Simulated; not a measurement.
System: TiSi₂, space group Cmcm (No. 63).

Starting cell:
```xyz
12
Lattice="-3.5170 0.0000 0.0000 0.0000 0.0000 -3.5556 0.0000 -13.3482 0.0000" Properties=species:S:1:pos:R:3 pbc="T T T"
Ti    0.0000   -9.6297   -0.8889
Ti   -1.7585   -2.9555   -0.8889
Ti    0.0000  -12.3656   -2.6667
Ti   -1.7585   -5.6915   -2.6667
Si   -3.5170   -5.1242   -0.8889
Si   -1.7585  -11.7983   -0.8889
Si   -3.5170   -3.5228   -2.6667
Si   -1.7585  -10.1969   -2.6667
Si   -3.5170   -0.9827   -0.8889
Si   -1.7585   -7.6568   -0.8889
Si   -3.5170   -7.6643   -2.6667
Si   -1.7585   -0.9902   -2.6667
```

Computed with an electronic-structure code: rigid opening of a crystal across a plane by lengthening cell vector c along the normal, one cut a cell, unrelaxed, by plane-wave density functional theory with PAW datasets, free energies less that of the undisturbed cell; scalar-relativistic. Level: PBEsol, no spin polarisation.

- wave cutoff: 420 eV
- k mesh: 13×13×4
- occupations: Gaussian
- smearing width: 0.15 eV
- k shift: (0, 0, 0) (mesh steps)
- start: relaxed
- height of the cut: 0 (fraction of cell vector c)

Predict the separation energy and traction against opening. The opening takes the values −0.30, 0.00, 0.25, 0.50, 1.00, 1.50, 2.00, 3.00, 6.00 Å.

The energy levels off at about 4620 mJ/m², the work of separating the two rigid halves, or 2310 mJ/m² for each new face on average. The energy rises on both sides of the starting structure, which is therefore the lowest of these points. The separation energy is 762.1 mJ/m² at opening −0.30 Å and 4615.5 mJ/m² at 6.00 Å; the lowest computed point is at opening 0.00 Å (0.0 mJ/m²). The traction goes from −57.39 GPa at opening −0.30 Å to 0.09 GPa at 6.00 Å, not monotonically, with a high of 29.67 GPa at 0.50 Å. The greatest sampled traction is 29.7 GPa.

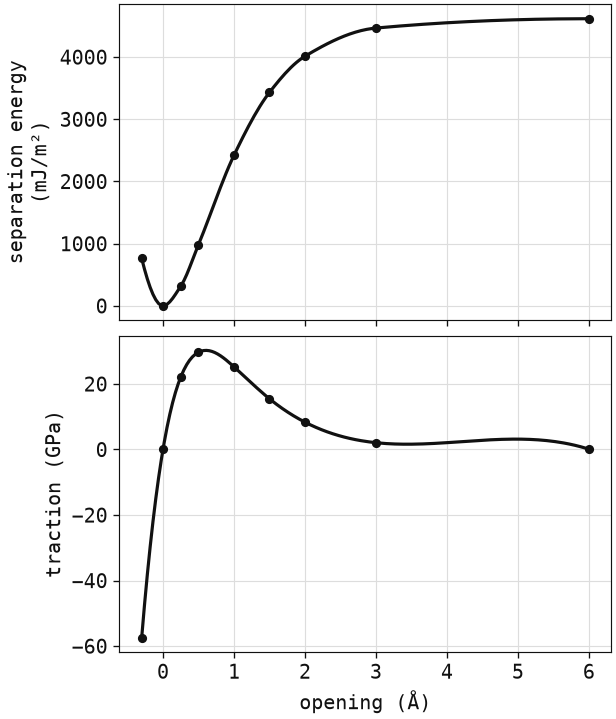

Timing: 9 of the runs behind this (PBEsol single point; inputs of 12 atoms) took 32 s to 1.9 min of wall time each (median 55 s), on 2 threads of Arm Neoverse V2 or Intel Xeon at 2.8 GHz (Skylake/Cascade Lake). Launch command: `dft run input.yaml --threads 2 --pin off --max-ram 5120MiB --backend cpu --events-out ev --progress --plain --runs-dir out`. The hosts were shared with other jobs. The program was a development build.
